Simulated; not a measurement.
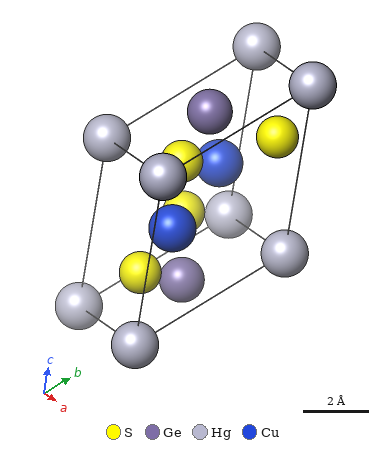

Structure drawing (spheres-only), viewed slightly off an axis. Lines trace the edges of the simulation cell.

```
CELL_PARAMETERS angstrom
0.00000 5.50171 0.00000
5.50171 0.00000 0.00000
2.75086 2.75086 -5.28500
ATOMIC_POSITIONS crystal
S 0.40000 0.40000 0.73580
S 0.60000 0.13580 0.26420
S 0.86420 0.86420 0.73580
S 0.13580 0.60000 0.26420
Ge 0.50000 0.50000 0.00000
Hg 0.00000 0.00000 0.00000
Cu 0.75000 0.25000 0.50000
Cu 0.25000 0.75000 0.50000
```

Run with DFT, PAW plane waves, PBE and these settings: a 420 eV plane-wave basis, k-point mesh 7×7×7, Fermi-Dirac smearing of 0.1 eV, no spin polarisation.

### What are the atomic charges by Bader's partition?

Cu +0.49 e; Hg +0.53 e; Ge +1.24 e; S -0.69 e.

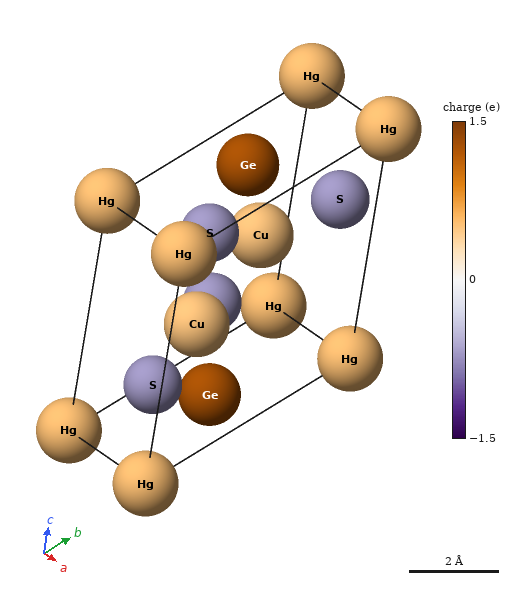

The atoms coloured by those charges.

The geometry is that of a structure as deposited in the Crystallography Open Database, scaled to 100.8 % of the listed volume, without relaxation. The program was used for an electronic-structure calculation on it.

The run behind this (8 atoms in its input) took 2.2 min on one thread (processor not recorded). The program was a development build.
